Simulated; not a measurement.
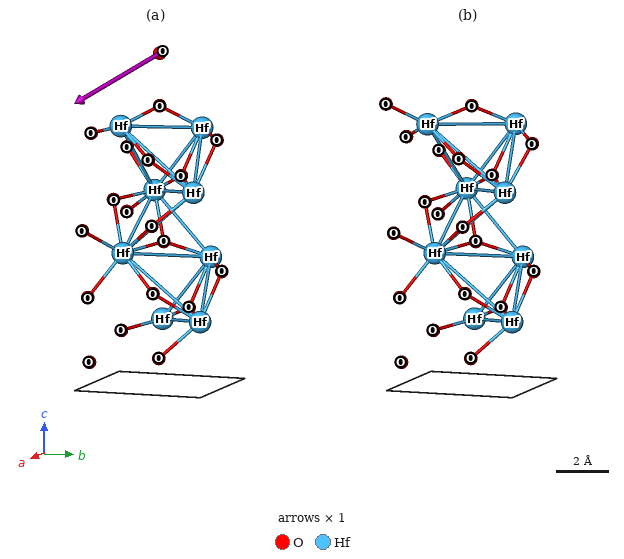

The structure of a slab of composition Hf8O17 (cut from the P2_1/c phase) before (left) and after (right) a constrained relaxation, at one scale. The purple arrows give the displacements, at their true length.

A ball-and-stick model of the cell of the calculation, outlined in the plane, without the vacuum (origin shifted), seen slightly off an axis.

Case: 1 O a cell, anchor, over a top O site. The slab is the (0 0 1) face of HfO2 with O on it. 12 atoms are held fixed.

Method: DFT PBE+D3(BJ), scalar-relativistic, plane waves, PAW.

Input file:
```yaml
crystal:
  lattice:
    - [5.126095951, 0.0, 0.0]
    - [0.0, 5.2021810339, 0.0]
    - [0.0, 0.0, 27.7472087125]
  atoms:
    - { symbol: O, position: [0.6347922139, 0.2419181659, 0.2883172892] }
    - { symbol: O, position: [0.5361300045, 0.7580818341, 0.2961752936] }
    - { symbol: O, position: [0.1832406025, 0.3358219387, 0.322068142] }
    - { symbol: Hf, position: [0.8445046138, 0.5424419743, 0.3315124605] }
    - { symbol: Hf, position: [0.4118787139, 0.0424419743, 0.3472748593] }
    - { symbol: O, position: [0.0731427251, 0.8358219387, 0.3567191777] }
    - { symbol: O, position: [0.7202533231, 0.2580818341, 0.3826120262] }
    - { symbol: O, position: [0.6215911137, 0.7419181659, 0.3904700305] }
    - { symbol: O, position: [0.2687017117, 0.1641780613, 0.4163628789] }
    - { symbol: Hf, position: [0.929965723, 0.9575580257, 0.4258071973] }
    - { symbol: Hf, position: [0.4973398231, 0.4575580257, 0.4415695962] }
    - { symbol: O, position: [0.1586038343, 0.6641780613, 0.4510139147] }
    - { symbol: O, position: [0.8059420475, 0.2460642658, 0.4796778172] }
    - { symbol: O, position: [0.7067388764, 0.7615638145, 0.4885251036] }
    - { symbol: O, position: [0.3491442613, 0.3320972083, 0.5124346173] }
    - { symbol: Hf, position: [0.0175366314, 0.5413107222, 0.5188912978] }
    - { symbol: Hf, position: [0.5904576601, 0.0520258638, 0.5359348439] }
    - { symbol: O, position: [0.2455560568, 0.8350206696, 0.5484930426] }
    - { symbol: O, position: [0.8783699597, 0.2748948508, 0.5740721046] }
    - { symbol: O, position: [0.7865196321, 0.7638673486, 0.5848979691] }
    - { symbol: O, position: [0.4223968141, 0.1807706014, 0.6072264576] }
    - { symbol: Hf, position: [0.1146506409, 0.9534605005, 0.6142279127] }
    - { symbol: Hf, position: [0.6193644076, 0.485390975, 0.6257147404] }
    - { symbol: O, position: [0.3129574154, 0.6861994464, 0.6481802624] }
    - { symbol: O, position: [0.3129574154, 0.6861994464, 0.722782361], spin: 2.0 }
basis:
  ecutwfc: 420
kpoints:
  mp_grid: { grid: [3, 3, 1] }
hamiltonian:
  xc: pbe
  dispersion: d3bj
scf:
  occupations: { method: gaussian, width: 0.05 }
output:
  forces: true
  eigenvalues: true
  populations: true
  write_density: true
  write_potential: true
  elf: true
  volumetric_format: npy
magnetization:
  spin_polarized: true
relax:
  adjacent_minimum: "off"
  f_tol: 0.04
  max_steps: 100
  constraints: [{ sites: [0, 1, 2, 3, 4, 5, 6, 7, 8, 9, 10, 11] }]
efield:
  axis: 3
  dipole_correction: true
  ramp_width: 0.04
```

Command:
```bash
dft run input.yaml --threads 8 --pin off --max-ram 20480MiB --backend cpu --events-out ev --progress --plain --runs-dir out
```

What changed between the two?

O25 moves most: 4.21 Å at 66° to the normal (−c side). By element the largest moves are O 4.21 Å, Hf 0.23 Å. The cell doesn't change. Some distances before and after: Hf22–O25 6.363 → 2.058 Å, Hf23–O25 3.288 → 1.997 Å, Hf22–Hf23 3.769 → 3.483 Å, Hf22–Hf23 (another image) 3.567 → 3.839 Å. New near contacts form: Hf22–O25 (6.36 → 2.06 Å), Hf23–O25 (3.29 → 2.00 Å). Bond angles that change, for instance: Hf22–O19–Hf23 110.5° → 95.6°, Hf22–O24–Hf23 129.1° → 138.9°, Hf16–O19–Hf17 102.8° → 111.9°. After 26 geometry steps the energy has fallen by 8.134 eV per cell of the calculation. The largest force component left free by the constraints goes from 1.8 to 0.011 eV/Å. The run may lie on a higher electronic state than the lowest, so the end point isn't shown to be the ground-state structure. Cost: 19 min on 8 threads of Intel(R) Xeon(R) Platinum 8259CL CPU @ 2.50GHz (Skylake/Cascade Lake), on a shared host, peak memory 5.2 GiB.

Limits of the set-up: the periodic images lie only 5.1 Å apart, so the values are limited by the cell's size.
